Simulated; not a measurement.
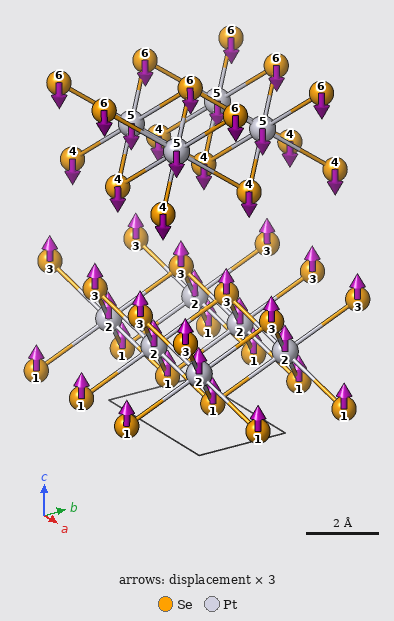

A constrained relaxation of a slab of composition PtSe₂. The starting structure is drawn; purple arrows show the displacements, magnified 3 times.

Style: ball-and-stick. Shown: the 2 × 1 repeat of the cell, outlined in the plane, without the vacuum, slightly off an axis.

Case: bilayer, upper layer turned by 180 degrees and shifted by (0.5, 0).

The calculation used an electronic-structure code, DFT PBE+D3(BJ), scalar-relativistic, plane waves, PAW.

The input:
```yaml
crystal:
  lattice:
    - [3.7068661496, 0.0, 0.0]
    - [-1.8534330748, 3.210240254, 0.0]
    - [0.0, 0.0, 43.197713335]
  atoms:
    - { symbol: Se, position: [0.6666666667, 0.3333333333, 0.4004709277] }
    - { symbol: Pt, position: [0.0, 0.0, 0.4311372307] }
    - { symbol: Se, position: [0.3333333333, 0.6666666667, 0.4618035337] }
    - { symbol: Se, position: [0.8333333333, 0.6666666667, 0.5381964663] }
    - { symbol: Pt, position: [0.5, 0.0, 0.5688627693] }
    - { symbol: Se, position: [0.1666666667, 0.3333333333, 0.5995290723] }
  periodic: [true, true, false]
basis:
  ecutwfc: 420
kpoints:
  mp_grid: { grid: [12, 12, 1] }
  band_path:
    path:
      - [0, 0, 0]
      - [0.5, 0, 0]
      - [0.3333333333333, 0.3333333333333, 0]
      - [0, 0, 0]
    npoints: 8
hamiltonian:
  xc: pbe
  dispersion: d3bj
scf:
  occupations: { method: gaussian, width: 0.02 }
output:
  forces: true
  stress: true
  eigenvalues: true
  write_density: true
  write_potential: true
  elf: true
  volumetric_format: npy
relax:
  adjacent_minimum: "off"
  f_tol: 0.01
  max_steps: 50
  constraints: [{ sites: [0, 3], fix: xy }]
```

Launched with:
```bash
dft run input.yaml --threads 2 --pin off --max-ram 5120MiB --backend cpu --events-out ev --progress --plain --runs-dir out
```

### Describe the change and its energy.

The largest moves relative to the structure's centre, 0.26 Å, are those of Pt2 and Pt5. Pt2 goes along the normal (+c). Largest moves by element: Pt 0.26 Å, Se 0.25 Å. The cell doesn't change. Among the contacts that change: Se3–Se4 3.785 → 3.357 Å, Pt2–Se3 2.517 → 2.512 Å, Pt5–Se6 2.517 → 2.521 Å. After 2 accepted moves (3 points after the start) the energy has fallen by 46.0 meV per cell of the calculation. The largest force component goes from 0.086 to 0.0098 eV/Å. The line search rejected the trial step at point 2 of the run, counted from 0. The run took 14 min on 2 threads of Arm Neoverse N1, on a shared host, peak memory 1.3 GiB.
